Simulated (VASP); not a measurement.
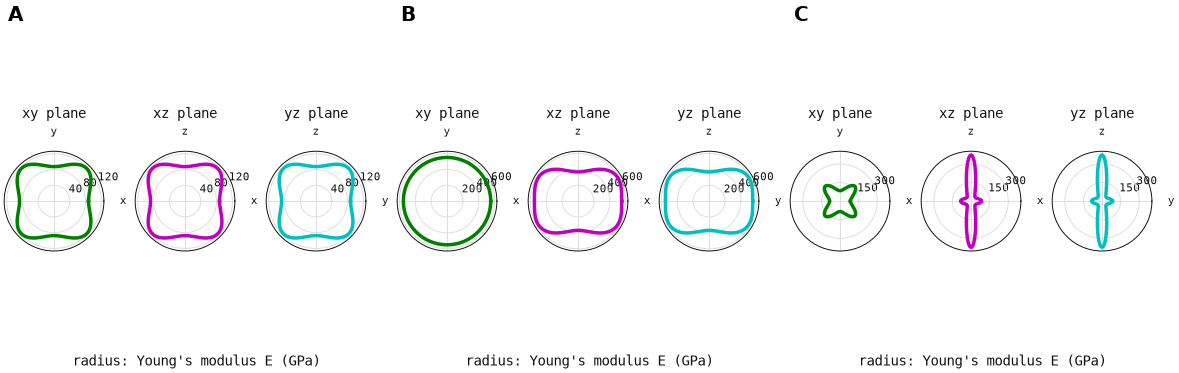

Each panel shows the Young's modulus as a function of direction in the xy, xz and yz planes for one of these solids: Ge, Fd-3m (No. 227), 23.2 Å³/atom; LaC₂, I4/mmm (No. 139), 16.5 Å³/atom; NbB₂, P6/mmm (No. 191), 9.1 Å³/atom.

Calculation (VASP 6.6.1): plane-wave DFT, no spin polarisation; elastic constants in Voigt order on the axes of the given cell. Level: PBEsol.

Q: Match the panels to the solids.

A: A is Ge (E along x, y, z: 87.4, 87.4, 87.4 GPa); B is NbB₂ (E along x, y, z: 550, 550, 367 GPa); C is LaC₂ (E along x, y, z: 83.8, 83.8, 372 GPa).

Time and hardware: 3 timed runs behind this took 6 to 22 min of wall time each, on 1 to 4 MPI ranks of Intel Xeon 6975P-C (Granite Rapids) or Intel Xeon Platinum 8175M (Skylake/Cascade Lake). Shared hosts.
